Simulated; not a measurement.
**Ga2O3: density, localisation and related maps**

The calculation's input:

```
crystal:
  lattice:
    - [2.5287245564, 1.4599598033, 4.5410352127]
    - [-2.5287245564, 1.4599598033, 4.5410352127]
    - [0.0, -2.9199196066, 4.5410352127]
  atoms:
    - { symbol: Ga, position: [0.3411878136, 0.3411878136, 0.3411878136] }
    - { symbol: Ga, position: [0.1294503058, 0.1294503058, 0.1294503058] }
    - { symbol: Ga, position: [0.6588121864, 0.6588121864, 0.6588121864] }
    - { symbol: Ga, position: [0.8705496942, 0.8705496942, 0.8705496942] }
    - { symbol: O, position: [0.5493385973, 0.9429919309, 0.2579125348] }
    - { symbol: O, position: [0.2579125348, 0.5493385973, 0.9429919309] }
    - { symbol: O, position: [0.9429919309, 0.2579125348, 0.5493385973] }
    - { symbol: O, position: [0.4506614027, 0.0570080691, 0.7420874652] }
    - { symbol: O, position: [0.7420874652, 0.4506614027, 0.0570080691] }
    - { symbol: O, position: [0.0570080691, 0.7420874652, 0.4506614027] }
basis:
  ecutwfc: 420
kpoints:
  mp_grid: { grid: [6, 6, 6] }
hamiltonian:
  xc: pbe
scf:
  occupations: { method: gaussian, width: 0.05 }
output:
  forces: true
  stress: true
  eigenvalues: true
  write_density: true
  write_potential: true
  elf: true
  volumetric_format: npy
```

Launched as:

```sh
dft run input.yaml --threads 2 --pin off --max-ram 5120MiB --backend cpu --events-out ev --progress --plain --runs-dir out
```

Below, planes, directions and counts refer to the conventional cell (a = 5.06 Å, b = 5.06 Å, c = 13.62 Å, α = 90.00°, β = 90.00°, γ = 120.00°).

Space group R-3; not relaxed (largest force 1.3 eV/Å); computed pressure about 3 GPa in this cell.

Level of theory: DFT PBE, scalar-relativistic, plane waves, PAW.

The density is the valence pseudo-density of a PAW calculation; it isn't the true density close to the nuclei.

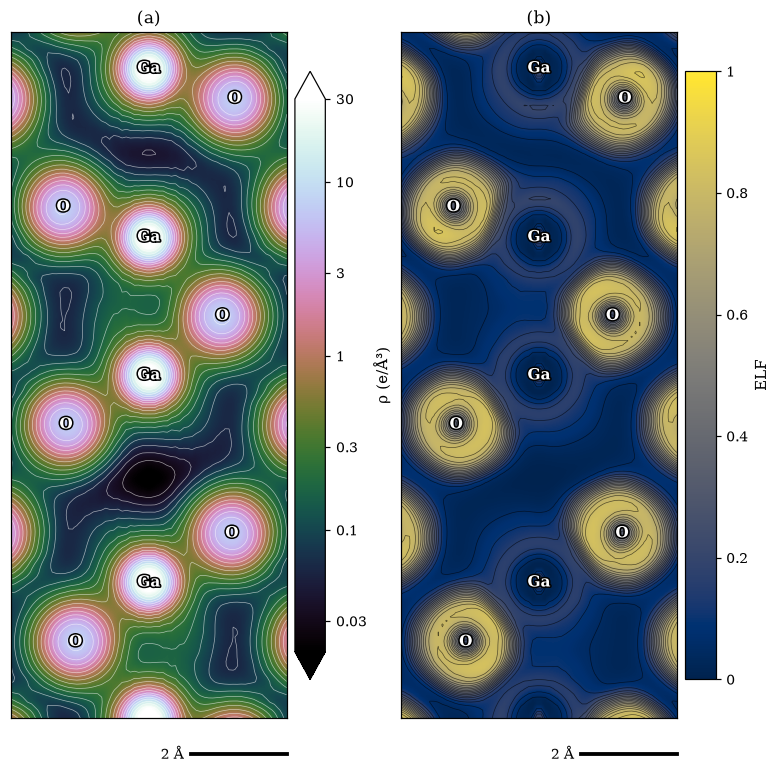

Figure 1. (a) valence charge density (pseudo); (b) electron localisation function on the (100) plane of the conventional cell.

Question: What do the fields say about this system?

Answer: The section cuts through Ga and O sites. Ga–O (1.90 Å): ρ is about 0.74 e/Å³ halfway; the ELF peaks at about 0.80 in the valence shell of O, 0.6 Å from its nucleus, and is about 0.35 at the midpoint. Ga–O (1.97 Å): the density is about 0.63 e/Å³ at the midpoint; the ELF peaks at about 0.85 in the valence shell of O, 0.6 Å from its nucleus, and is about 0.30 at the midpoint. Ga–O (2.02 Å): the density is about 0.57 e/Å³ at the midpoint; the ELF peaks at about 0.85 in the valence shell of O, 0.6 Å from its nucleus, and is about 0.30 at the midpoint. Between the atoms the lowest density in this plane is 0.02 e/Å³.

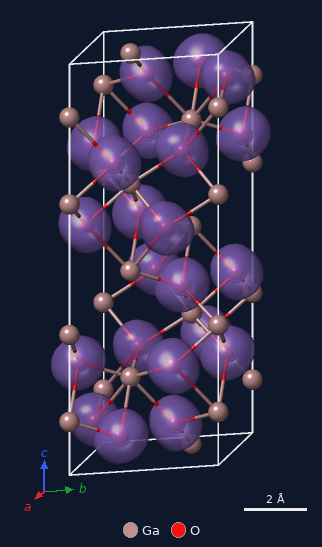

Figure 2. Isosurface of the ELF at 0.65 (purple), seen slightly off an axis. Only the valence region is drawn (cores and ρ < 0.01 e/Å³ removed). Sticks mark near contacts.

Question: Identify the bonds, lone pairs and shells in this picture.

Answer: At this value the surface marks out 18 regions wrapped around O (the valence shell of each), counted in one cell of 30 atoms. Regions shared between cells count once.

Question: Does the calculation make it a metal, or give it a gap?

Answer: It is gapped, with a Kohn–Sham gap of 2.4 eV at the computed k-points (the band edges may lie off the mesh, which would make the gap smaller).

Run time: a run of the PBE single point behind this (10 atoms in its input) took 8.8 s (wall time) on 2 threads of Intel Xeon Platinum 8259CL (Skylake/Cascade Lake), with a peak memory of 0.53 GiB. The host was shared with other jobs. The program was a development build.
